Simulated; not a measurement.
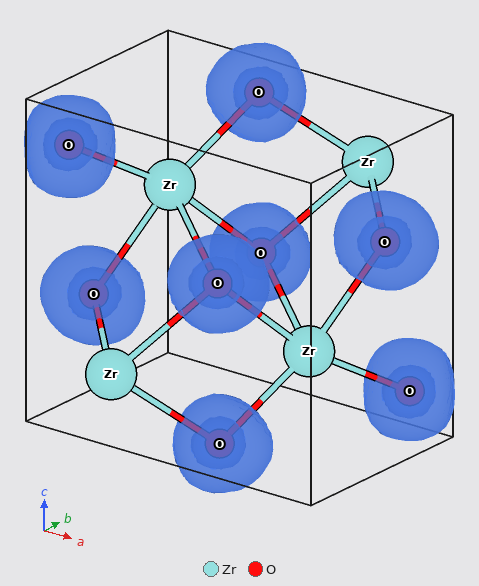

ZrO2. Isosurface of the electron localisation function at 0.75 (blue), seen at an oblique angle. Only the valence region is drawn (cores and ρ < 0.01 e/Å³ removed). Sticks mark near contacts.

Space group P2₁/c; a cell that goes back to a database of computed crystals (as listed there, or changed since), not necessarily the ambient phase.

These are results of an electronic-structure code, DFT PBEsol, scalar-relativistic, plane waves, PAW, not measurements.

Core electrons are frozen (PAW), and the valence fields are smoothed inside the atomic spheres.

**Identify the bonds, lone pairs and shells in this picture.**

At this value the surface marks out eight regions wrapped around O (the valence shell of each), counted in one cell of 12 atoms. Any copies at cell faces, edges or corners count once. Profiles from the grid: Zr–O (2.05 Å): the ELF peaks at about 0.80 in the valence shell of O, 0.6 Å from its nucleus, and drops to about 0.25 between the two atoms; no localised pair shows between them. Zr–O (2.15 Å): the ELF peaks at about 0.85 in the valence shell of O, 0.6 Å from its nucleus, and drops to about 0.20 between the two atoms; no shared electron pair shows on this line.

Time and hardware: the PBEsol cell relaxation behind this (12 atoms in its input) took 24 s (wall time) on 8 threads of Arm Neoverse V1, with a peak memory of 0.82 GiB. Command: `dft run input.yaml --threads 8 --pin off --max-ram 16384MiB --backend cpu --events-out ev --progress --plain --runs-dir out`. The host was shared with other jobs. The program was a development build.
